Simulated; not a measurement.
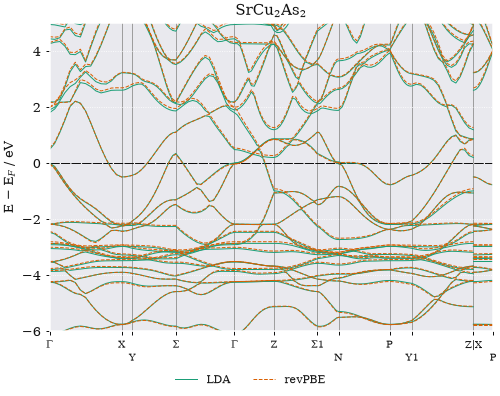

Band structures of SrCu2As2, space group I4/mmm, 5 atoms in the primitive cell (a = 4.186 Å, c = 10.822 Å (tetragonal axes)), by two methods on the same cell. Each is counted from its own Fermi level.

Q: What changes from one method to the other?

A: Both give a metal. Levels within 1 eV of the Fermi level in either run differ by 0.02 eV on average and by 0.09 eV at most (between Γ and Z).

Settings. LDA: built-in PAW, no spin polarisation, no spin-orbit coupling, 9×9×9 k mesh, 420 eV cutoff, Fermi-Dirac smearing of 0.05 eV. revPBE: built-in PAW, no spin polarisation, no spin-orbit coupling, 9×9×9 k mesh, 420 eV cutoff, Fermi-Dirac smearing of 0.05 eV.

In reduced coordinates of the cell that was run, X is (−0.5, 0.5, 0), Y is (−0.5, 0.5, −0.075), Σ is (−0.287, 0.287, −0.287), Z is (0.5, 0.5, −0.5), Σ1 is (0.287, 0.713, −0.713), N is (0, 0.5, −0.5), P is (−0.25, 0.75, −0.25) and Y1 is (0.075, 0.925, −0.5). Bands are joined in order of energy. The cell is at 4 GPa in revPBE and −5 GPa in LDA. Spin-orbit coupling is left out, which matters for As. The PAW data sets were made with another functional. The cell is a database's computed one.

Wall time of the runs with 5 atoms in the input: LDA band structure, 5.5 s on 2 threads of AMD EPYC 9R45 (Zen 5); revPBE band structure, 17 s on 2 threads of Intel Xeon Platinum 8488C (Sapphire Rapids). Each time covers all that its run computed. The hosts were shared, so the times are rough. The program was a development build.
